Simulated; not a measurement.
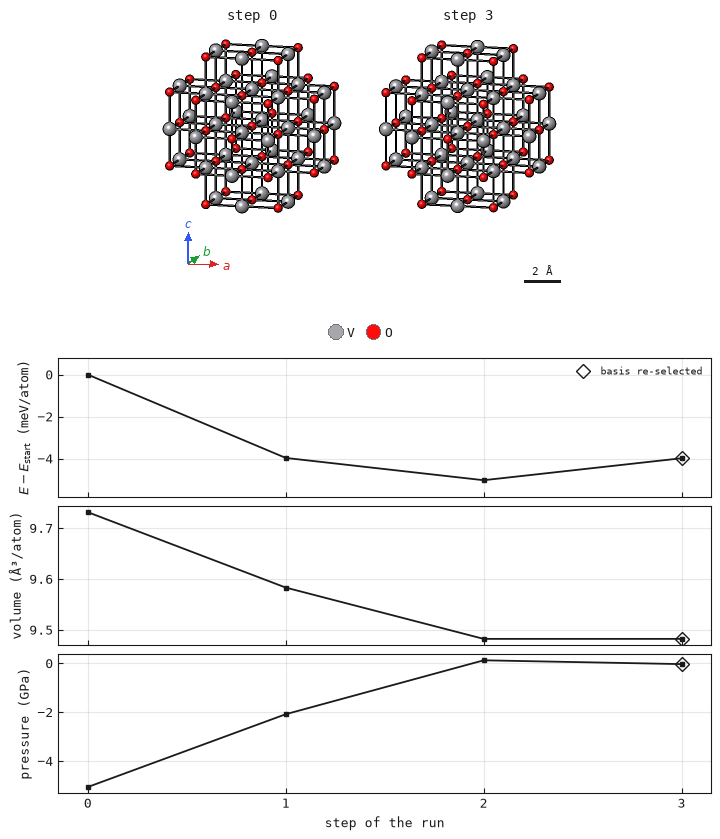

First and last geometry of a relaxation of a crystal of VO (set up in Fm-3m) (coarse preliminary run), with the history of the run. The picture is a ball-and-stick view of the conventional cell (4 times the calculation's cell), seen slightly off an axis. Lengths and directions refer to the drawn axes.

Computed with DFT PBE, scalar-relativistic, plane waves, PAW. (plane-wave cutoff 420 eV; k-point mesh 8 × 8 × 8; occupations gaussian; smearing width 0.1 eV; collinear spin; cell and atoms relaxed; force threshold 0.04 eV/Å; at most 70 steps)

### Read the history and describe the run.

It converged. The energy falls by 4.0 meV per atom in 2 accepted moves (3 points after the start). All forces vanish by symmetry, so only the cell relaxes. The pressure goes from −5.06 to −0.03 GPa. At 1 point the geometry stayed and the basis and grid were re-selected for the new cell (energy shift of 1.0 meV per atom at most each time). The atoms keep their places relative to the cell (all moves are under 0.005 Å). The drawn cell changes as follows: a = b = c 4.270 → 4.233 Å (−0.9 %); the volume changes by −2.6 %. Near-neighbour distances that change, for instance: V–V 3.019 → 2.993 Å, O–V 2.135 → 2.117 Å. The space group stays Fm-3m (No. 225).

| step | E − E(0), meV/atom | pressure, GPa | volume, Å³/atom | note |
| --- | --- | --- | --- | --- |
| 0 | 0.00 | -5.06 | 9.731 |  |
| 1 | -3.97 | -2.08 | 9.583 |  |
| 2 | -5.03 | 0.13 | 9.482 |  |
| 3 | -3.98 | -0.03 | 9.482 | same geometry, new basis |

The PBE cell relaxation behind this (2 atoms in its input) took 10 s (wall time) on one thread of Arm Neoverse N1, with a peak memory of 0.28 GiB. Command: `dft run input.yaml --threads 1 --pin off --max-ram 2048MiB --backend cpu --events-out ev --progress --plain --runs-dir out`. The host was shared, and the program was a development build.
